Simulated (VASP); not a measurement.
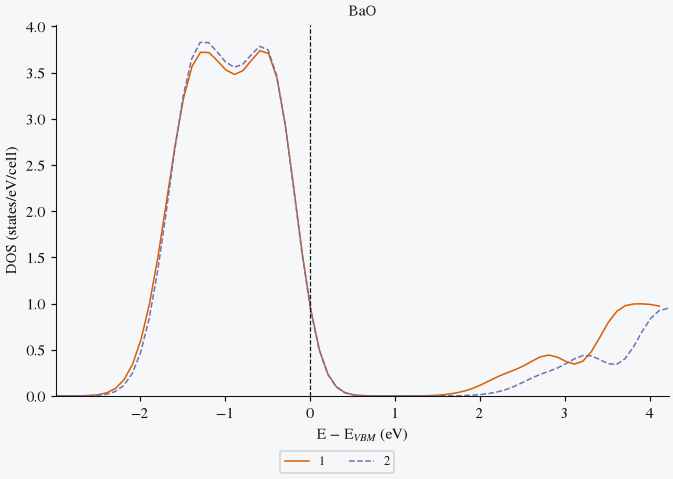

Total densities of states of rocksalt BaO, space group Fm-3m, 2 atoms in the primitive cell (cubic a = 5.532 Å), by two methods on the same cell. The DOS curves are built from the levels of the k mesh with Gaussians 0.55 eV wide, which also blur the band edges; ripples of that width can come from the mesh. Each is counted from its own valence-band top.

Q: Which curve is which? The methods: PBEsol, r2SCAN.

A: 1 is PBEsol; 2 is r2SCAN. PBEsol gives a gap of 1.85 eV and r2SCAN gives a gap of 2.29 eV.

Settings. PBEsol: VASP PAW PBE potentials, release 64 (Ba_sv, O), no spin polarisation, no spin-orbit coupling, 8×8×8 k mesh, 520 eV cutoff, Gaussian smearing of 0.02 eV (VASP 6.6.1). r2SCAN: VASP PAW PBE potentials, release 64 (Ba_sv, O), no spin polarisation, no spin-orbit coupling, 8×8×8 k mesh, 520 eV cutoff, Gaussian smearing of 0.02 eV (VASP 6.6.1).

Gaps are the smallest over all k points computed. The PAW data sets were made with another functional. Spin-orbit coupling is left out, which matters for Ba. LDA, GGA and most meta-GGA functionals understate gaps. The cell was derived from a database entry in an earlier step, so it needn't be the measured one.

Wall-clock times with 2 atoms in the input: PBEsol band structure, 27 s; r2SCAN band structure, 2.1 min. They ran on one MPI rank of Intel Xeon Platinum 8559C (Emerald Rapids). Launch command: `mpirun -np 1 vasp_std > vasp.out`. The times give a sense of scale, and aren't a controlled comparison. The hosts were shared, so the times are rough.
